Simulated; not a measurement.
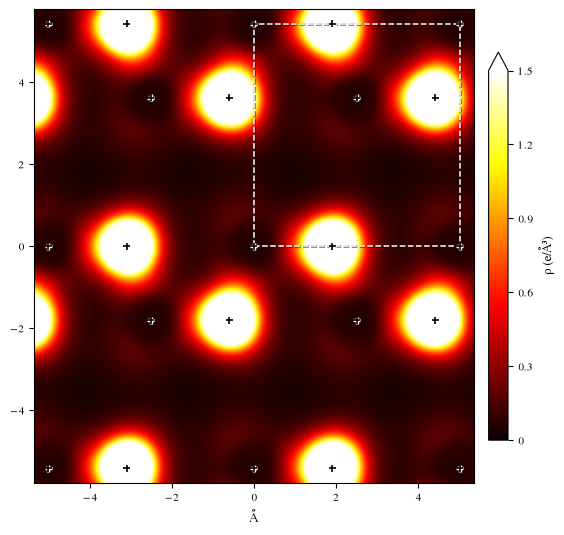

The valence electron density on a plane through atoms (crosses mark nuclei in the plane).

Method: DFT PBE, scalar-relativistic, plane waves, PAW.

Candidates:
A. AlN, a = 3.13 Å, b = 3.13 Å, c = 5.02 Å, α = 90.00°, β = 90.00°, γ = 120.00°. Space group P6₃mc; a cell that goes back to a database of computed crystals (as listed there, or changed since), not necessarily the ambient phase.
B. Ga15BAs16 (cell with a defect), a = 9.95 Å, b = 9.95 Å, c = 9.95 Å, α = 109.47°, β = 109.47°, γ = 109.47°. 
C. GaAs, a = 5.75 Å, b = 5.75 Å, c = 5.75 Å, α = 90.00°, β = 90.00°, γ = 90.00°. Space group F-43m; a cell that goes back to a database of computed crystals (as listed there, or changed since), not necessarily the ambient phase.

### Which system is this?

Candidate A: AlN on the (110) plane of the conventional cell, which holds Al and N. Al–N (1.90 Å): the density is about 0.67 e/Å³ at the midpoint.

Wall-clock times: PBE cell relaxation (2 runs, 2 to 4 atoms), 1.8 to 2.4 s each; PBE relaxation (32 atoms), 1.7 min. They ran on 8 threads of Arm Neoverse V1 or Arm Neoverse V2. Each time covers all that its run computed. The hosts were shared with other jobs. The program was a development build.
